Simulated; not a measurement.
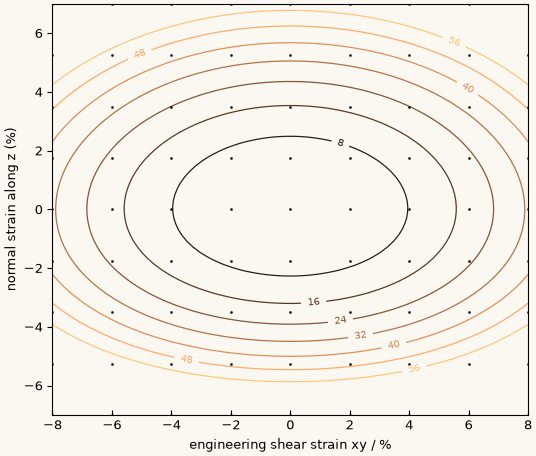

Energy landscape of ZnPt₃ (Pm-3m, No. 221; 4 atoms in the cell). The energy is mapped over two homogeneous strains (x, y and z along the cube axes). The first coordinate is: engineering shear strain xy; the second: normal strain along z. Nothing is relaxed (symmetry fixes all fractional coordinates). The scan uses a 9 × 9 grid; 45 points were computed and 36 follow by symmetry. Points are written as (first, second). Energies are in meV/atom, from the lowest grid point. Level of theory: DFT PBEsol, scalar-relativistic, plane waves, PAW. Settings: cutoff 520 eV, k-mesh 10×10×10, gaussian smearing 0.15 eV, no spin polarisation.

The picture shows contour lines labelled in meV/atom (none above 56), dots at the grid points. Between grid points the surface is interpolated. 

Where are the wells?

Answer. The lowest grid point is at (0 %, 0.00 %). No other kind of well shows on this grid. The highest grid point, (−8 %, −7.00 %), lies 112 meV/atom above the lowest. Round the minimum the two coordinates are nearly uncoupled.

Grid values (meV/atom):

| normal strain along z ↓, engineering shear strain xy → | −8 | −6 | −4 | −2 | 0 | 2 | 4 | 6 | 8 |
| --- | --- | --- | --- | --- | --- | --- | --- | --- | --- |
| 7.00 | 92 | 78 | 68 | 62 | 59 | 62 | 68 | 78 | 92 |
| 5.25 | 68 | 53 | 43 | 37 | 34 | 37 | 43 | 53 | 68 |
| 3.50 | 49 | 34 | 24 | 18 | 16 | 18 | 24 | 34 | 49 |
| 1.75 | 37 | 22 | 12 | 6 | 4 | 6 | 12 | 22 | 37 |
| 0.00 | 33 | 18 | 8 | 2 | 0 | 2 | 8 | 18 | 33 |
| −1.75 | 37 | 23 | 13 | 7 | 5 | 7 | 13 | 23 | 37 |
| −3.50 | 51 | 37 | 27 | 21 | 19 | 21 | 27 | 37 | 51 |
| −5.25 | 76 | 62 | 52 | 46 | 44 | 46 | 52 | 62 | 76 |
| −7.00 | 112 | 98 | 89 | 83 | 81 | 83 | 89 | 98 | 112 |

The input of one point:

```yaml
crystal:
  lattice:
    - [3.8746197107, 0.0, 0.0]
    - [0.0, 3.8746197107, 0.0]
    - [0.0, 0.0, 3.8746197107]
  atoms:
    - { symbol: Zn, position: [0.0, 0.0, 0.0] }
    - { symbol: Pt, position: [0.0, 0.5, 0.5] }
    - { symbol: Pt, position: [0.5, 0.0, 0.5] }
    - { symbol: Pt, position: [0.5, 0.5, 0.0] }
basis:
  ecutwfc: 520.0
kpoints:
  mp_grid: { grid: [10, 10, 10] }
hamiltonian:
  xc: pbesol
scf:
  occupations: { method: gaussian, width: 0.15 }
output:
  forces: true
  stress: true
  eigenvalues: true
```

Each point was launched as `dft run input.yaml --threads 2 --pin off --max-ram 4096MiB --backend cpu --events-out ev --progress --plain --runs-dir out`. Time for the 45 points that were run: 8.2 min on 2 threads of Arm Neoverse V2, on a shared host.
